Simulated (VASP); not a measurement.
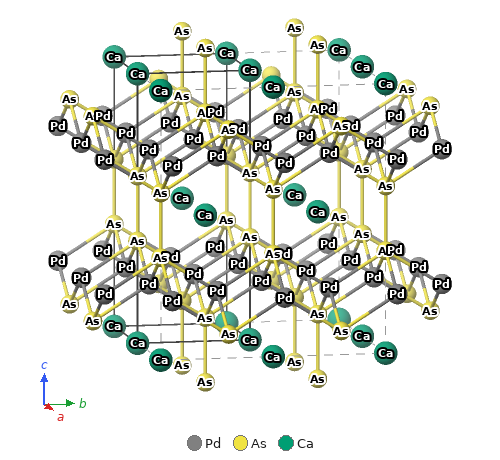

CaAs2Pd2 (space group I4/mmm, No. 139): the geometry relaxed with VASP 6.6.1, VASP Kohn-Sham DFT of a periodic cell, r2SCAN, VASP PAW PBE potentials, recommended.

Bonds are taken as As–As below 2.8 Å and As–Pd below 2.8 Å; Ca is left out of the net, as the electropositive filling of the structure; no other contact counts. The graph is simplified in the usual way: terminal and isolated atoms are pruned, two-connected atoms become edges.

Question: What kind of net remains, and which atoms are its nodes?

Answer: A binodal (4,5)-connected, three-periodic net: Pd is a 4-connected node; As is a 5-connected node, in the ratio 1:1.

Question: Name the underlying net.

Answer: It is the tcs net, known from the Cr-Si framework of the ThCr2Si2 type with its Si-Si bonds.

Question: Is the net interpenetrated?

Answer: It is a single net, without interpenetration.

Question: How many nodes does the smallest cycle have?

Answer: Four.

The simplified net, drawn on the atoms' positions. Nodes are coloured by element. Edges to nodes outside the piece are drawn as stubs.

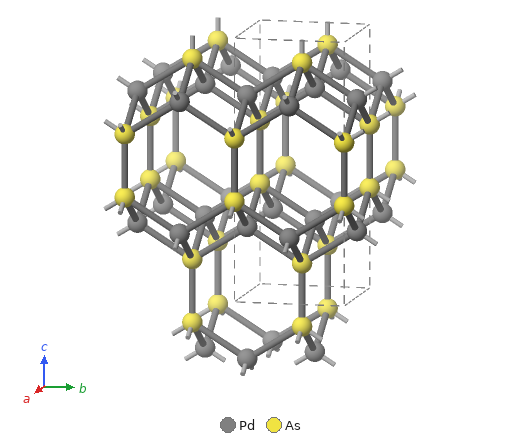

Run time: the r2SCAN cell relaxation behind this (5 atoms in its input) took 18 min (wall time) on one MPI rank of Intel Xeon 6975P-C (Granite Rapids). Command: `mpirun -np 1 vasp_std > vasp.out`. The host was shared, so the time is rough.
